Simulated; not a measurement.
# Mending a single-point calculation on SiO2

System: SiO2 (P1, 9 atoms in the cell).
Method of the first run: DFT, PBE, dispersion d3bj, plane waves, PAW.

The structure derives from an entry of the Crystallography Open Database. Text and figures count atoms from 1; the logs count them from 0 in places.

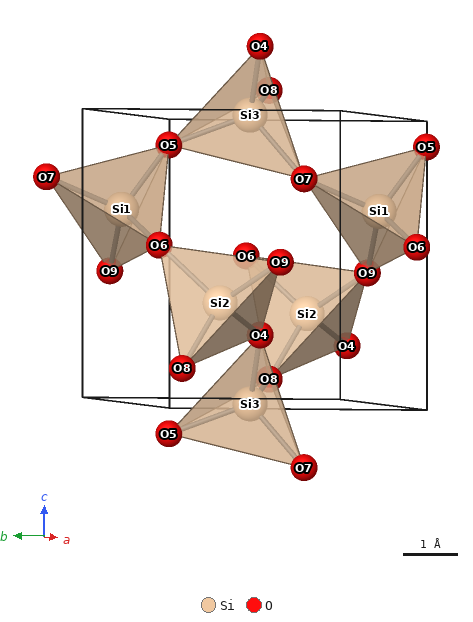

**Figure 1.** The input geometry (polyhedral view of the cell of the calculation, seen at an oblique angle; polyhedra are completed across the faces of the cell; atoms are numbered from 1 in the order of the input).

### Input file, the first run
```yaml
crystal:
  lattice:
    - [4.9152816797, 0.0, 0.0]
    - [-2.4576408399, 4.2567588014, 0.0]
    - [0.0, 0.0, 5.4220874377]
  atoms:
    - { symbol: Si, position: [0.4653705099, 0.0052663896, 0.6684055186] }
    - { symbol: Si, position: [0.0066411174, 0.4677977866, 0.331140575] }
    - { symbol: Si, position: [0.5295447734, 0.5281700456, 0.0004539064] }
    - { symbol: O, position: [0.2831327604, 0.4059506815, 0.2305397006] }
    - { symbol: O, position: [0.5673740301, 0.8561106362, 0.8960853205] }
    - { symbol: O, position: [0.1417857801, 0.7499169979, 0.5340599926] }
    - { symbol: O, position: [0.3972244465, 0.2738472549, 0.7766235087] }
    - { symbol: O, position: [0.8609159772, 0.5659759982, 0.0980022129] }
    - { symbol: O, position: [0.7468348652, 0.1460318507, 0.4646892648] }
basis:
  ecutwfc: 420
kpoints:
  mp_grid: { grid: [6, 6, 4] }
hamiltonian:
  xc: pbe
  dispersion: d3bj
scf:
  occupations: { method: gaussian, width: 0.05 }
  max_iter: 75
output:
  forces: true
  eigenvalues: true
  stress: true
magnetization:
  spin_polarized: many
```

Launched with:
```bash
dft run input.yaml --threads 2 --pin off --max-ram 5120MiB --backend cpu --events-out ev --progress --plain --runs-dir out
```

Hardware: 2 threads of Intel Xeon (Granite Rapids), 32 GiB of memory available, shared host.

### Output (the first run)
```
Error: YAML parse error: error: line 31 column 19: invalid boolean (strict mode expects true/false)
  --> <input>:31:19
   |
29 |   stress: true
30 | magnetization:
31 |   spin_polarized: many
   |                   ^ invalid boolean (strict mode expects true/false)
```

> What should be changed in this input?

This input holds a deliberate fault: a value of the wrong type (`magnetization.spin_polarized`). The program refused the input: “YAML parse error: error: line 31 column 19: invalid boolean (strict mode expects true/false) --> <input>:31:19 | 29 | stress: true 30 | magnetization: 31 | spin_polarized: many | ^ invalid boolean (strict mode expects true/false)”

A run of the same system that converges differs from this input as follows (lines with − go, lines with + come):
```diff
-  max_iter: 75
-magnetization:
-  spin_polarized: many
```

### Output, shortened to warnings, some set-up lines, iterations and results (the second run)
```
Basis set: ecut = 420 eV, 2209 PW (Γ), exchange–correlation on 72×72×80 points (8 copies of the dense FFT grid, shifted against one another)
Symmetry: 1 space group operations
k-points: 76 of 144 (time reversal used)
Initial density: superposition of atomic densities (neutral atoms: chi_scale 0, normalization atom), corrected by the library's trained network
[...]
SCF iter   1: F=—  HF=-5323.413101 eV  |F-HF|=—  |Δ(HF+E_count)|=         —  Δρ=1.30e-3  dr2=9.87e-4  ethr=1.77e-3  ⟨swp⟩=6.7  Hψ=13339  notcnv=0  defer=61
SCF iter   2: F=—  HF=-5323.415890 eV  |F-HF|=—  |Δ(HF+E_count)|=   2.79e-3  Δρ=5.89e-4  dr2=1.47e-4  ethr=2.06e-6  ⟨swp⟩=3.1  Hψ=5724  notcnv=0  defer=109
SCF iter   3: F=—  HF=-5323.416412 eV  |F-HF|=—  |Δ(HF+E_count)|=   5.22e-4  Δρ=2.03e-4  dr2=2.94e-5  ethr=3.05e-7  ⟨swp⟩=2.0  Hψ=3525  notcnv=0  defer=45
SCF iter   4: F=—  HF=-5323.416464 eV  |F-HF|=—  |Δ(HF+E_count)|=   5.24e-5  Δρ=5.69e-5  dr2=2.88e-6  ethr=6.13e-8  ⟨swp⟩=2.0  Hψ=3746  notcnv=0  defer=45
SCF iter   5: F=—  HF=-5323.416466 eV  |F-HF|=—  |Δ(HF+E_count)|=   1.90e-6  Δρ=2.15e-5  dr2=5.16e-7  ethr=5.99e-9  ⟨swp⟩=2.0  Hψ=3571  notcnv=0  defer=45
SCF iter   6: F=-5323.416467 eV  HF=-5323.416467 eV  |F-HF|=6.57e-9  |Δ(HF+E_count)|=   9.25e-7  Δρ=8.82e-6  dr2=7.24e-8  ethr=2.08e-10  ⟨swp⟩=10.6  Hψ=12411  notcnv=0
SCF 1 converged in 6 iterations: F = -5323.416467 eV  dr2 = 7.24e-8
SCF converged after 6 iterations
Free energy (F): -5323.416467 eV
Harris-Foulkes:  -5323.416467 eV  (|F-HF|=6.57e-9)
Internal energy: -5323.416467 eV  (E = F + TS)
E sigma→0 (E₀):  -5323.416467 eV
Fermi energy:    5.456206 eV
--- Per-component energies (eV) ---
  E_band       = -201.024508
  E_kinetic    = 1204.633965
  E_local      = -2899.169096  (includes V_loc(G=0)·N_el)
  E_nonlocal   = 359.608921
  E_hartree    = 1036.774286
  E_xc         = -612.317420
  E_vxc        = -710.695701  (∫ρ·V_xc dr)
  E_paw        = -2492.996650  (= ΣΔE_a)
  E_vpaw       = -228.979996  (= ΣTr[D̂ρ^β])
  E_aug_tail   = 0.015413  (compensation charges beyond the density's cutoff)
  E_ewald      = -1918.681061
  E_disp       = -1.284825  (pairwise vdW)
  E_smearing   = -0.000000  (= −TS)
  E_closure    = -0.000000  (closes the sum)
  Σ components = -5323.416467   (vs F -5323.416467, Δ=0.00e0)
--- Forces (eV/Å), atoms counted from 1 ---
  atom   1  Si     0.04450526    -0.09172686    -0.08758368
  atom   2  Si    -0.10432195     0.02007451     0.06418769
  atom   3  Si     0.05441225     0.06543883     0.01911422
  atom   4  O     -0.06945231     0.06266767    -0.10014019
  atom   5  O      0.07940658     0.00315641    -0.12272260
  atom   6  O      0.13746943    -0.13984483     0.01021906
  atom   7  O      0.08942109     0.00254356     0.05235449
  atom   8  O     -0.07839328     0.05620702     0.19139270
  atom   9  O     -0.15303689     0.02148967    -0.02682316
  max |Σ_I F_I| component: 1.02e-5 eV/Å
--- Stress (GPa, compression-positive) ---
       -1.939803       0.971413      -1.321261
        0.971413       0.125326       1.071472
       -1.321258       1.071487      -1.128551
  P = ⅓ Tr σ = -0.9810 GPa (-9.810 kbar)
```

### The two runs side by side

| quantity | the first run | the second run |
| --- | --- | --- |
| outcome | refused | converged |
| free energy per atom (eV) | – | −591.4907 |
| gap on the mesh (eV) | – | 5.70 |
| pressure (GPa) | – | −0.98 |
| volume per atom (Å³) | – | 12.61 |
| largest force (eV/Å) | – | 0.214 |
| SCF iterations | – | 6 |
| irreducible k-points | – | 76 |
| plane waves at Γ | – | 2209 |
